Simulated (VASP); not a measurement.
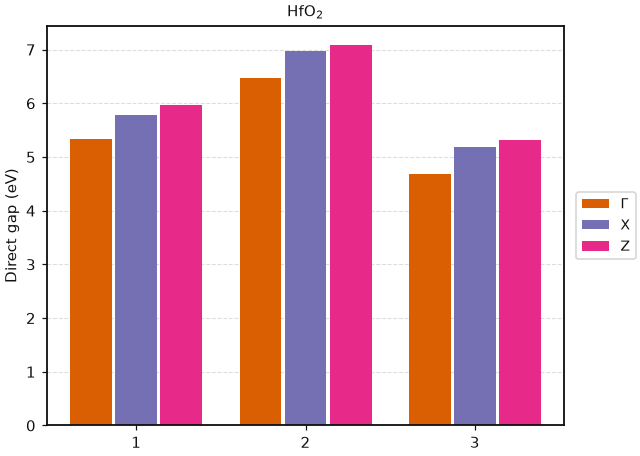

Direct gap at each named k point, by several methods on one cell of HfO$_{2}$, space group P4_2/nmc, 6 atoms in the cell; a = 3.551 Å, c = 5.129 Å (tetragonal axes). All runs are without spin-orbit coupling and carry no moments. The smallest gap is indirect or lies off these points.

### Which column is which method? They are TB-mBJ, r2SCAN and PBEsol.

1 is r2SCAN; 2 is TB-mBJ; 3 is PBEsol.

| method | program | Γ (eV) | X (eV) | Z (eV) |
| --- | --- | --- | --- | --- |
| PBEsol | VASP | 4.68 | 5.18 | 5.32 |
| r2SCAN | VASP | 5.34 | 5.79 | 5.96 |
| TB-mBJ | VASP | 6.47 | 6.98 | 7.09 |

### Does TB-mBJ open these direct gaps by one amount over PBEsol?

The shifts are +1.79 eV at Γ, +1.80 eV at X and +1.77 eV at Z, and at points that aren't plotted +1.62 eV (M), +1.76 eV (R) and +1.80 eV (A): over the named points that both runs hold, a spread of 0.18 eV on a mean of 1.76 eV, so one shift describes them well.

Settings. PBEsol: VASP PAW PBE potentials, release 64 (Hf_pv, O), 6×6×6 k mesh, 520 eV cutoff, Gaussian smearing of 0.02 eV (VASP 6.6.1). r2SCAN: VASP PAW PBE potentials, release 64 (Hf_pv, O), 6×6×6 k mesh, 520 eV cutoff, Gaussian smearing of 0.02 eV (VASP 6.6.1). TB-mBJ: VASP PAW PBE potentials, release 64 (Hf_pv, O), 6×6×6 k mesh, 520 eV cutoff, Gaussian smearing of 0.02 eV (VASP).

The PAW data sets were made with another functional. Spin-orbit coupling is left out, which matters for Hf. The usual form of HfO2 is monoclinic. The cell was derived from a database entry in an earlier step, so it needn't be the measured one. LDA, GGA and most meta-GGA functionals understate gaps. TB-mBJ: this is a model potential built to give gaps, with no total energy. Over all k points computed the smallest gap is 4.59 eV in PBEsol, 5.24 eV in r2SCAN and 6.41 eV in TB-mBJ.

Wall times with 6 atoms in the input: PBEsol band structure, 87 s; TB-mBJ band structure, 4.2 min; r2SCAN band structure, 5.9 min. They ran on one MPI rank of Intel Xeon 6975P-C (Granite Rapids). Launch command: `mpirun -np 1 vasp_std > vasp.out`. Each time covers all that its run computed. The hosts were shared with other jobs.
